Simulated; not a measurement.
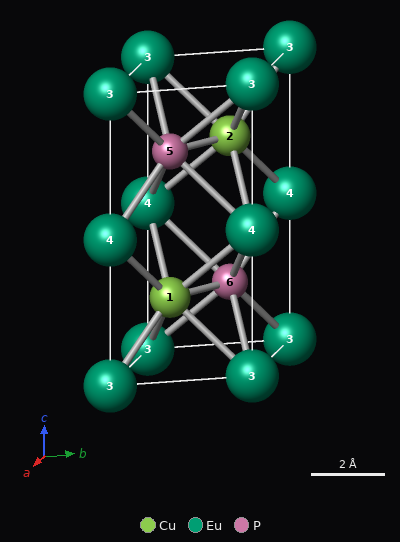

Figure 1. The starting structure (ball-and-stick view of the cell of the calculation, seen slightly off an axis; atoms are numbered from 1 in the order of the input).

**Geometry relaxation, with input and output: EuCuP (part 1 of 2)**

System: EuCuP (P6₃/mmc, 6 atoms in the cell).
Method: DFT, r2SCAN, plane waves, PAW.

The structure derives from a Materials Project entry. The run did not end well. Figures and captions count atoms from 1; the log counts them from 0 in places.

### The input
```yaml
crystal:
  lattice:
    - [4.05279571, 0.0, 0.0]
    - [-2.02639785, 3.50982404, 0.0]
    - [0.0, 0.0, 8.31693253]
  atoms:
    - { symbol: Cu, position: [0.6666666667, 0.3333333333, 0.25] }
    - { symbol: Cu, position: [0.3333333333, 0.6666666667, 0.75] }
    - { symbol: Eu, position: [0.0, 0.0, 0.0], spin: 7.39 }
    - { symbol: Eu, position: [0.0, 0.0, 0.5], spin: 7.39 }
    - { symbol: P, position: [0.6666666667, 0.3333333333, 0.75] }
    - { symbol: P, position: [0.3333333333, 0.6666666667, 0.25] }
basis:
  ecutwfc: 420
kpoints:
  mp_grid: { grid: [9, 9, 4] }
hamiltonian:
  xc: r2scan
  pseudopotentials: { kind: paw, source: dft }
scf:
  occupations: { method: gaussian, width: 0.05 }
  lower_state_search: "off"
  convergence: { dr2_threshold: 0.0001 }
output:
  forces: true
  eigenvalues: true
  stress: true
magnetization:
  spin_polarized: true
relax:
  adjacent_minimum: "off"
  f_tol: 0.005
  max_steps: 80
  cell: { stress_tol: 0.05 }
```

Launched with:
```bash
dft run input.yaml --threads 8 --pin off --max-ram 14336MiB --backend cpu --events-out ev --progress --plain --runs-dir out
```

### Output
```
Warning: basis.ecutwfc = 420 eV is below the records' recommended 700 eV, and the density's cutoff is lower with it unless basis.ecutrho_ratio is high enough to keep the records' density cutoff: compare with a run at a higher cutoff
Warning: scf.convergence.dr2_threshold = 1e-4 eV is looser than this run's default, which is 1e-7 eV or tighter. The error in the forces grows as the threshold's square root, so leave the key out unless less accurate forces are enough
Warning: relax.cell: scf.convergence.dr2_threshold = 1e-4 eV is looser than the 6e-10 eV advised for a relaxation that steers and ends on the stress (1e-10 eV for each atom of the cell: 6). What an SCF threshold leaves in a stress goes as its square root, and in the free energy as the threshold itself, and one threshold admits the most on a small cell: of the crystals measured, under no hybrid functional and no lock of the moments, on runs that ended without the residual-converged pass, on stresses that held no estimate of that error, the worst erred by over 100 MPa in a component at 1e-7 eV an atom and by under 5 at 1e-10. Set scf.convergence.dr2_threshold to 6e-10 eV or tighter. The threshold is an SCF's pass mark: one that does not reach it within its budget of iterations ends unconverged, or closes short of it on a stop that the run arms, and scf.convergence.dr2_threshold's page says what that costs each kind of run
The last accepted step is kept in [file] (removed where the run ends without a failure and the disk answers)
Engine: dft, aarch64-unknown-linux-gnu
Pseudopotentials: kind: paw
Pseudopotential: Cu, paw, valence charge 19, recommended cutoff 700 eV (normal), Cu.paw
Pseudopotential: Eu, paw, valence charge 17, recommended cutoff 660 eV (normal), Eu.paw
Pseudopotential: P, paw, valence charge 5, recommended cutoff 600 eV (normal), P.paw
Functional definition: r2SCAN
  parameter k0 = 0.174
  parameter k1 = 0.065
  parameter a1 = 4.9479
  exchange = r2scan_x(k0 = k0, k1 = k1, a1 = a1)
  correlation = r2scan_c
Crystal: 6 atoms, lattice volume = 118.305 Å³
Basis set: ecut = 420 eV, 2307 PW (Γ), exchange–correlation on 128×128×256 points (64 copies of the dense FFT grid, shifted against one another)
Bands: 59, of which v1, the nominal top of the filled ones, is band 41 counted from 1 (40 counted from 0)
Symmetry: 24 space group operations
Space group: P63/mmc (ITA 194), of the structure as read, at distance tolerance 4.9e-5 Å
Magnetic group: BNS 194.263 (UNI 1493), of the structure as read, at distance tolerance 4.9e-5 Å
k-points: 36 of 324
Non-local potential: Cu, projectors of the file, l = 0: 3, l = 1: 3, l = 2: 3, l = 3: 1, l = 4: 1
Non-local potential: Eu, projectors of the file, l = 0: 3, l = 1: 3, l = 2: 2, l = 3: 4
Non-local potential: P, projectors of the file, l = 0: 2, l = 1: 2, l = 2: 1
PAW form: soft (Blöchl's): semilocal exchange-correlation on the pseudo side does not see the compensation charge
PAW frozen core: Cu, regenerated for the run's functional (the file was generated under x = pbe(κ = 0.804, μ = 0.2195149727645171), c = pbe(β = 0.06672455060314922))
PAW frozen core: Eu, regenerated for the run's functional (the file was generated under x = pbe(κ = 0.804, μ = 0.2195149727645171), c = pbe(β = 0.06672455060314922))
PAW frozen core: P, regenerated for the run's functional (the file was generated under x = pbe(κ = 0.804, μ = 0.2195149727645171), c = pbe(β = 0.06672455060314922))
PAW one-centre angular grid: Cu, 590 points (default); XC on 160 Gauss nodes
PAW one-centre angular grid: Eu, 2702 points (default); XC on 224 Gauss nodes
PAW one-centre angular grid: P, 302 points (default); XC on 160 Gauss nodes
Initial density: superposition of atomic densities (chi_scale 0.1, normalization cell)
Starting moments: Σ|m| = 14.78 μB on 2 of 6 sites
Initial wavefunctions: pseudopotential atomic-orbital guess
Cores: held in this SCF; they relax later in the solve
Functional: x = r2scan, c = r2scan; τ floored in thin density (d = 2e-4 eV/Å³)
SCF iter   1: F=-32286.229565 eV  HF=-32357.473409 eV  |F-HF|=7.12e1  |Δ(HF+E_count)|=         —  Δρ=2.27e-1 (↑1.08e-1 ↓2.27e-1)  dr2=7.89e1  dr2_τ=5.29e-1  dr2_m=1.06e1  M=11.518 μB ∫|m|=11.844 μB  β_m=0.30  ethr=3.10e-3  ⟨swp⟩=9.0  Hψ=21213  notcnv=0  defer=7
preconditioner: auto → Kerker (q_TF=auto, 2.567 Å⁻¹)  [metal: Δε(μ)=0.001 eV  Ē_g=10.064 eV  σ=0.050 eV  W_gap=0.01  n_scr=36 (ndim 8)  ℏωp=26.9 eV  f_vac=0.000  D(μ)=40.78/eV (n_scr^D=992)]
spin=Collinear: Kerker preconditioning applied to the charge; magnetization (m = ρ↑ − ρ↓) channel mixes plain (no charge-response kernel on spin).
SCF iter   2: F=-32353.634345 eV  HF=-32357.208053 eV  |F-HF|=3.57e0  |Δ(HF+E_count)|=   2.65e-1  Δρ=2.78e-1 (↑2.78e-1 ↓1.57e-1)  dr2=1.17e1  dr2_τ=1.35e0  dr2_m=5.10e1  M=14.077 μB ∫|m|=14.836 μB  β_m=1.00  ethr=3.10e-3  ⟨swp⟩=3.5  Hψ=11035  notcnv=0  defer=388  κ⁻¹=1.0e0(r=1)
SCF iter   3: F=-32356.204607 eV  HF=-32355.581247 eV  |F-HF|=6.23e-1  |Δ(HF+E_count)|=    1.63e0  Δρ=8.71e-2 (↑8.71e-2 ↓1.23e-2)  dr2=5.69e0  dr2_τ=8.81e-2  dr2_m=2.14e0  M=14.037 μB ∫|m|=14.599 μB  β_m=1.00  ethr=3.10e-3  ⟨swp⟩=3.0  Hψ=10192  notcnv=0  defer=421  κ⁻¹=1.2e-3(r=2)
SCF iter   4: F=-32293.297946 eV  HF=-32359.809359 eV  |F-HF|=6.65e1  |Δ(HF+E_count)|=    4.23e0  Δρ=2.82e-1 (↑2.82e-1 ↓1.76e-2)  dr2=7.26e1  dr2_τ=8.05e-1  dr2_m=2.13e1  M=10.591 μB ∫|m|=10.826 μB  β_m=0.30  ethr=3.10e-3  ⟨swp⟩=4.0  Hψ=11738  notcnv=0  defer=449  κ⁻¹=5.9e-4(r=3)
SCF iter   5: F=-32327.861037 eV  HF=-32358.271497 eV  |F-HF|=3.04e1  |Δ(HF+E_count)|=    1.54e0  Δρ=1.69e-1 (↑1.69e-1 ↓3.86e-2)  dr2=3.47e1  dr2_τ=9.53e-1  dr2_m=4.83e0  M=11.712 μB ∫|m|=12.014 μB  β_m=1.00  ethr=3.10e-3  ⟨swp⟩=3.9  Hψ=8855  notcnv=0  defer=370  κ⁻¹=4.3e-4(r=4)
SCF iter   6: F=-32324.472158 eV  HF=-32359.481029 eV  |F-HF|=3.50e1  |Δ(HF+E_count)|=    1.21e0  Δρ=1.25e-1 (↑1.25e-1 ↓9.95e-2)  dr2=3.91e1  dr2_τ=5.86e-1  dr2_m=2.73e-1  M=11.474 μB ∫|m|=11.809 μB  β_m=0.30  ethr=3.10e-3  ⟨swp⟩=2.6  Hψ=8636  notcnv=0  defer=400  κ⁻¹=1.6e-5(r=5)
SCF iter   7: F=-32325.553134 eV  HF=-32359.670435 eV  |F-HF|=3.41e1  |Δ(HF+E_count)|=   1.89e-1  Δρ=1.22e-1 (↑1.22e-1 ↓1.02e-1)  dr2=3.79e1  dr2_τ=9.06e-1  dr2_m=2.15e-1  M=11.465 μB ∫|m|=11.827 μB  β_m=1.00  ethr=3.10e-3  ⟨swp⟩=1.8  Hψ=4514  notcnv=0  defer=400  κ⁻¹=3.0e-6(r=6)
SCF iter   8: F=-32337.524951 eV  HF=-32358.997606 eV  |F-HF|=2.15e1  |Δ(HF+E_count)|=   6.73e-1  Δρ=1.09e-1 (↑8.57e-2 ↓1.09e-1)  dr2=2.46e1  dr2_τ=1.02e0  dr2_m=4.24e-1  M=11.968 μB ∫|m|=12.314 μB  β_m=1.00  ethr=3.10e-3  ⟨swp⟩=2.8  Hψ=5607  notcnv=0  defer=396  κ⁻¹=2.3e-6(r=7)
SCF iter   9: F=-32350.598054 eV  HF=-32357.962493 eV  |F-HF|=7.36e0  |Δ(HF+E_count)|=    1.04e0  Δρ=9.23e-2 (↑5.12e-2 ↓9.23e-2)  dr2=9.63e0  dr2_τ=9.54e-1  dr2_m=9.43e-1  M=12.886 μB ∫|m|=13.137 μB  β_m=1.00  ethr=3.10e-3  ⟨swp⟩=2.6  Hψ=7484  notcnv=0  defer=401  κ⁻¹=1.8e-6(r=8)
SCF iter  10: F=-32358.975690 eV  HF=-32357.557422 eV  |F-HF|=1.42e0  |Δ(HF+E_count)|=   4.05e-1  Δρ=6.73e-2 (↑4.66e-2 ↓6.73e-2)  dr2=4.68e-1  dr2_τ=7.32e-1  dr2_m=2.68e0  M=13.870 μB ∫|m|=14.088 μB  β_m=1.00  ethr=3.10e-3  ⟨swp⟩=2.8  Hψ=6454  notcnv=0  defer=440  κ⁻¹=2.2e-6(r=8)
SCF iter  11: F=-32359.362193 eV  HF=-32357.968608 eV  |F-HF|=1.39e0  |Δ(HF+E_count)|=   4.11e-1  Δρ=3.83e-2 (↑3.83e-2 ↓2.16e-2)  dr2=3.04e-1  dr2_τ=7.16e-2  dr2_m=6.53e-1  M=14.036 μB ∫|m|=14.447 μB  β_m=1.00  ethr=5.70e-4  ⟨swp⟩=2.7  Hψ=7936  notcnv=0  defer=417  κ⁻¹=1.1e-6(r=8)
SCF iter  12: F=-32359.202488 eV  HF=-32358.020773 eV  |F-HF|=1.18e0  |Δ(HF+E_count)|=   5.22e-2  Δρ=4.43e-2 (↑4.43e-2 ↓1.46e-2)  dr2=6.35e-1  dr2_τ=1.16e-1  dr2_m=4.49e-1  M=14.037 μB ∫|m|=14.535 μB  β_m=1.20  ethr=3.70e-4  ⟨swp⟩=3.4  Hψ=8601  notcnv=0  defer=377
Mixer restart at iter 12: flushing history
spin-set hold released at iteration 12 (site moments contracting): the magnetisation degrees of freedom join the quasi-Newton model from the next iteration; the mixer history was flushed
SCF iter  13: F=-32359.517828 eV  HF=-32358.379448 eV  |F-HF|=1.14e0  |Δ(HF+E_count)|=   3.59e-1  Δρ=2.16e-2 (↑1.87e-2 ↓2.16e-2)  dr2=7.40e-2  dr2_τ=9.65e-2  dr2_m=1.26e-1  M=14.015 μB ∫|m|=14.462 μB  β_m=1.20  ethr=3.70e-4  ⟨swp⟩=3.5  Hψ=8016  notcnv=0  defer=385  κ⁻¹=1.0e0(r=1)
SCF iter  14: F=-32359.573147 eV  HF=-32359.016741 eV  |F-HF|=5.56e-1  |Δ(HF+E_count)|=   6.37e-1  Δρ=1.34e-2 (↑1.34e-2 ↓1.33e-2)  dr2=5.34e-2  dr2_τ=2.27e-2  dr2_m=2.45e-3  M=14.026 μB ∫|m|=14.503 μB  β_m=1.20  ethr=9.02e-5  ⟨swp⟩=2.3  Hψ=7893  notcnv=0  defer=394  κ⁻¹=3.6e-2(r=2)
SCF iter  15: F=-32359.603074 eV  HF=-32359.429225 eV  |F-HF|=1.74e-1  |Δ(HF+E_count)|=   4.12e-1  Δρ=7.89e-3 (↑7.89e-3 ↓6.54e-3)  dr2=1.74e-2  dr2_τ=2.96e-3  dr2_m=1.27e-3  M=14.025 μB ∫|m|=14.516 μB  β_m=1.20  ethr=6.51e-5  ⟨swp⟩=3.3  Hψ=7829  notcnv=0  defer=402  κ⁻¹=6.5e-3(r=3)
SCF iter  16: F=-32359.611015 eV  HF=-32359.589494 eV  |F-HF|=2.15e-2  |Δ(HF+E_count)|=   1.60e-1  Δρ=2.92e-3 (↑2.92e-3 ↓2.90e-3)  dr2=4.29e-3  dr2_τ=2.88e-4  dr2_m=1.44e-4  M=14.019 μB ∫|m|=14.510 μB  β_m=1.20  ethr=2.12e-5  ⟨swp⟩=2.9  Hψ=7971  notcnv=0  defer=403  κ⁻¹=1.0e-3(r=4)
SCF iter  17: F=-32359.611768 eV  HF=-32359.610300 eV  |F-HF|=1.47e-3  |Δ(HF+E_count)|=   2.08e-2  Δρ=1.30e-3 (↑1.30e-3 ↓1.30e-3)  dr2=1.41e-3  dr2_τ=5.14e-5  dr2_m=2.29e-5  M=14.018 μB ∫|m|=14.505 μB  β_m=1.20  ethr=5.23e-6  ⟨swp⟩=2.2  Hψ=7321  notcnv=0  defer=401  κ⁻¹=3.4e-4(r=5)
SCF iter  18: F=-32359.611926 eV  HF=-32359.611129 eV  |F-HF|=7.97e-4  |Δ(HF+E_count)|=   8.29e-4  Δρ=5.54e-4 (↑5.53e-4 ↓5.54e-4)  dr2=4.14e-4  dr2_τ=1.55e-5  dr2_m=2.49e-6  M=14.017 μB ∫|m|=14.504 μB  β_m=1.20  ethr=1.72e-6  ⟨swp⟩=1.8  Hψ=5164  notcnv=0  defer=397  κ⁻¹=9.2e-5(r=6)
SCF iter  19: F=-32359.612012 eV  HF=-32359.611840 eV  |F-HF|=1.72e-4  |Δ(HF+E_count)|=   7.10e-4  Δρ=2.59e-4 (↑2.59e-4 ↓2.59e-4)  dr2=1.63e-4  dr2_τ=1.77e-6  dr2_m=7.35e-7  M=14.017 μB ∫|m|=14.505 μB  β_m=1.20  ethr=5.05e-7  ⟨swp⟩=2.3  Hψ=5963  notcnv=0  defer=397  κ⁻¹=8.8e-6(r=7)
SCF iter  20: F=-32359.612028 eV  HF=-32359.612025 eV  |F-HF|=3.16e-6  |Δ(HF+E_count)|=   1.85e-4  Δρ=2.12e-4 (↑2.12e-4 ↓1.53e-4)  dr2=5.71e-5  dr2_τ=8.34e-7  dr2_m=5.02e-6  M=14.017 μB ∫|m|=14.506 μB  β_m=1.20  ethr=1.99e-7  ⟨swp⟩=2.0  Hψ=5940  notcnv=0  defer=397  κ⁻¹=5.5e-6(r=8)
SCF iter  21: F=-32359.612044 eV  HF=-32359.612028 eV  |F-HF|=1.56e-5  |Δ(HF+E_count)|=   3.29e-6  Δρ=1.13e-4 (↑1.13e-4 ↓9.51e-5)  dr2=1.28e-5  dr2_τ=5.31e-7  dr2_m=2.81e-6  M=14.017 μB ∫|m|=14.506 μB  ethr=6.97e-8  ⟨swp⟩=9.6  Hψ=21888  notcnv=0
SCF 1, on 59 bands with the cores held, converged in 21 iterations: F = -32359.612044 eV; the next SCF comes behind
  greatest PAW one-centre occupation: 0.995 electrons in one spin orbital (limit 2), on the Cu atom at site 1 (counted from 0), in its partial waves of l = 0
Initial density: handed on by an earlier stage of this run
Starting moments: Σ|m| = 14.78 μB on 2 of 6 sites; this step starts from the density that it was given
Initial wavefunctions: those handed on with the density
iter 1 solved again at ethr=9.63e-5 eV; its pass at ethr=3.10e-3 eV (dr2=7.89e-2 eV) is discarded
SCF iter   1: F=-32359.565506 eV  HF=-32359.629523 eV  |F-HF|=6.40e-2  |Δ(HF+E_count)|=         —  Δρ=9.48e-3 (↑9.48e-3 ↓2.64e-4)  dr2=7.91e-2  dr2_τ=4.94e-4  dr2_m=2.34e-2  M=14.010 μB ∫|m|=14.467 μB  β_m=1.20  ethr=9.63e-5  ⟨swp⟩=1.1  Hψ=12512  notcnv=0  defer=256
preconditioner: auto → Kerker (q_TF=auto, 2.567 Å⁻¹)  [metal: Δε(μ)=0.020 eV  Ē_g=10.999 eV  σ=0.050 eV  W_gap=0.22  n_scr=36 (ndim 8)  ℏωp=26.9 eV  f_vac=0.000  D(μ)=2.38/eV (n_scr^D=10)]
spin=Collinear: Kerker preconditioning applied to the charge; magnetization (m = ρ↑ − ρ↓) channel mixes plain (no charge-response kernel on spin).
SCF iter   2: F=-32359.620538 eV  HF=-32359.617310 eV  |F-HF|=3.23e-3  |Δ(HF+E_count)|=   1.22e-2  Δρ=5.44e-3 (↑5.44e-3 ↓4.21e-3)  dr2=1.46e-3  dr2_τ=3.35e-4  dr2_m=2.51e-2  M=14.022 μB ∫|m|=14.527 μB  β_m=1.20  ethr=9.63e-5  ⟨swp⟩=2.7  Hψ=6254  notcnv=0  defer=253  κ⁻¹=1.0e0(r=1)
SCF iter   3: F=-32359.622003 eV  HF=-32359.622304 eV  |F-HF|=3.01e-4  |Δ(HF+E_count)|=   4.99e-3  Δρ=1.71e-3 (↑1.71e-3 ↓5.82e-4)  dr2=9.42e-4  dr2_τ=1.14e-4  dr2_m=1.38e-3  M=14.019 μB ∫|m|=14.517 μB  β_m=1.20  ethr=1.78e-6  ⟨swp⟩=2.0  Hψ=6106  notcnv=0  defer=192  κ⁻¹=3.6e-2(r=2)
SCF iter   4: F=-32359.622443 eV  HF=-32359.622473 eV  |F-HF|=3.06e-5  |Δ(HF+E_count)|=   1.69e-4  Δρ=4.80e-4 (↑4.80e-4 ↓7.96e-5)  dr2=1.63e-4  dr2_τ=1.21e-6  dr2_m=5.61e-5  M=14.017 μB ∫|m|=14.509 μB  β_m=1.20  ethr=1.15e-6  ⟨swp⟩=1.6  Hψ=4187  notcnv=0  defer=192  κ⁻¹=6.0e-4(r=3)
SCF iter   5: F=-32359.622506 eV  HF=-32359.622490 eV  |F-HF|=1.59e-5  |Δ(HF+E_count)|=   1.70e-5  Δρ=2.04e-4 (↑2.04e-4 ↓5.46e-5)  dr2=3.38e-5  dr2_τ=2.71e-7  dr2_m=7.84e-6  M=14.017 μB ∫|m|=14.508 μB  ethr=1.22e-7  ⟨swp⟩=6.7  Hψ=17991  notcnv=0
SCF 2 converged in 5 iterations: F = -32359.622506 eV  dr2 = 3.38e-5
relax step   1: F+E_penalty+E_count = -32359.62250615 eV  Δ(F+E_penalty+E_count) = +0.000e0 eV  max|allowed force component| = 2.899e-16 eV/Å  Δτ_max = 0.0000 Å  P = -0.977 GPa  Ω = 118.305 Å³  (26 SCF iters, accepted)
Crystal: 6 atoms, lattice volume = 116.204 Å³
Basis set: ecut = 420 eV, 2295 PW (Γ), exchange–correlation on 128×128×256 points (64 copies of the dense FFT grid, shifted against one another)
iter 1 solved again at ethr=4.17e-5 eV; its pass at ethr=3.10e-3 eV (dr2=3.42e-2 eV) is discarded
SCF iter   1: F=-32360.349322 eV  HF=-32360.318801 eV  |F-HF|=3.05e-2  |Δ(HF+E_count)|=         —  Δρ=4.30e-3 (↑4.30e-3 ↓3.83e-3)  dr2=3.44e-2  dr2_τ=1.14e-2  dr2_m=8.78e-3  M=14.012 μB ∫|m|=14.474 μB  β_m=1.20  ethr=4.17e-5  ⟨swp⟩=1.6  Hψ=18524  notcnv=0
preconditioner: auto → Kerker (q_TF=auto, 2.574 Å⁻¹)  [metal: Δε(μ)=0.031 eV  Ē_g=11.037 eV  σ=0.050 eV  W_gap=0.31  n_scr=36 (ndim 8)  ℏωp=27.1 eV  f_vac=0.000  D(μ)=2.31/eV (n_scr^D=10)]
spin=Collinear: Kerker preconditioning applied to the charge; magnetization (m = ρ↑ − ρ↓) channel mixes plain (no charge-response kernel on spin).
SCF iter   2: F=-32360.374416 eV  HF=-32360.376144 eV  |F-HF|=1.73e-3  |Δ(HF+E_count)|=   5.73e-2  Δρ=5.37e-3 (↑5.37e-3 ↓2.38e-3)  dr2=6.26e-3  dr2_τ=5.18e-4  dr2_m=1.49e-2  M=14.015 μB ∫|m|=14.507 μB  β_m=1.20  ethr=4.17e-5  ⟨swp⟩=2.0  Hψ=7921  notcnv=0  κ⁻¹=1.0e0(r=1)
SCF iter   3: F=-32360.376268 eV  HF=-32360.378309 eV  |F-HF|=2.04e-3  |Δ(HF+E_count)|=   2.16e-3  Δρ=1.83e-3 (↑1.83e-3 ↓8.56e-4)  dr2=3.22e-3  dr2_τ=1.15e-4  dr2_m=5.17e-4  M=14.014 μB ∫|m|=14.495 μB  β_m=1.20  ethr=7.63e-6  ⟨swp⟩=2.0  Hψ=4876  notcnv=0  κ⁻¹=5.2e-2(r=2)
SCF iter   4: F=-32360.377362 eV  HF=-32360.378015 eV  |F-HF|=6.54e-4  |Δ(HF+E_count)|=   2.93e-4  Δρ=6.56e-4 (↑6.56e-4 ↓6.47e-4)  dr2=9.96e-4  dr2_τ=1.56e-5  dr2_m=1.92e-6  M=14.013 μB ∫|m|=14.486 μB  β_m=1.20  ethr=3.93e-6  ⟨swp⟩=1.0  Hψ=4248  notcnv=0  κ⁻¹=3.9e-3(r=3)
SCF iter   5: F=-32360.377538 eV  HF=-32360.377758 eV  |F-HF|=2.20e-4  |Δ(HF+E_count)|=   2.58e-4  Δρ=2.99e-4 (↑2.72e-4 ↓2.99e-4)  dr2=3.70e-4  dr2_τ=2.67e-6  dr2_m=2.78e-6  M=14.013 μB ∫|m|=14.483 μB  β_m=1.20  ethr=1.22e-6  ⟨swp⟩=2.4  Hψ=5720  notcnv=0  κ⁻¹=7.0e-4(r=4)
SCF iter   6: F=-32360.377675 eV  HF=-32360.377672 eV  |F-HF|=3.55e-6  |Δ(HF+E_count)|=   8.59e-5  Δρ=1.15e-4 (↑1.15e-4 ↓1.13e-4)  dr2=3.67e-5  dr2_τ=5.83e-7  dr2_m=4.18e-7  M=14.013 μB ∫|m|=14.483 μB  ethr=1.22e-7  ⟨swp⟩=5.1  Hψ=18718  notcnv=0
SCF 3 converged in 6 iterations: F = -32360.377675 eV  dr2 = 3.67e-5
relax step   2: F+E_penalty+E_count = -32360.37767532 eV  Δ(F+E_penalty+E_count) = -7.552e-1 eV  max|allowed force component| = 2.190e-16 eV/Å  Δτ_max = 0.0000 Å  P = +6.915 GPa  Ω = 116.204 Å³  energy of the carried Pulay correction = +8.103e-1 eV  (6 SCF iters, rejected (line search))
[... from here on the SCF iterations and repeated set-up lines of each step are left out, up to the last step ...]
SCF 4 converged in 6 iterations: F = -32359.761830 eV  dr2 = 2.65e-5
relax step   3: F+E_penalty+E_count = -32359.76182993 eV  Δ(F+E_penalty+E_count) = -1.393e-1 eV  max|allowed force component| = 3.238e-16 eV/Å  Δτ_max = 0.0000 Å  P = +0.462 GPa  Ω = 117.942 Å³  energy of the carried Pulay correction = +1.391e-1 eV  (6 SCF iters, accepted)
SCF 5 converged in 3 iterations: F = -32359.721470 eV  dr2 = 7.03e-6
relax step   4: F+E_penalty+E_count = -32359.72147042 eV  Δ(F+E_penalty+E_count) = +4.036e-2 eV  max|allowed force component| = 1.912e-16 eV/Å  Δτ_max = 0.0000 Å  P = +0.030 GPa  Ω = 118.049 Å³  energy of the carried Pulay correction = +9.816e-2 eV  (3 SCF iters, accepted)
SCF 6 converged in 2 iterations: F = -32359.718313 eV  dr2 = 4.40e-6
relax step   5: F+E_penalty+E_count = -32359.71831265 eV  Δ(F+E_penalty+E_count) = +3.158e-3 eV  max|allowed force component| = 1.943e-16 eV/Å  Δτ_max = 0.0000 Å  P = -0.003 GPa  Ω = 118.057 Å³  energy of the carried Pulay correction = +9.499e-2 eV  (2 SCF iters, accepted)
SCF 7 converged in 2 iterations: F = -32359.634882 eV  dr2 = 2.03e-5
```

The run behind this (6 atoms in its input) was stopped at its time limit after 3 min of wall time on 8 threads of Arm Neoverse V1, with a peak memory of 1.2 GiB. The host was shared, and the program was a development build.
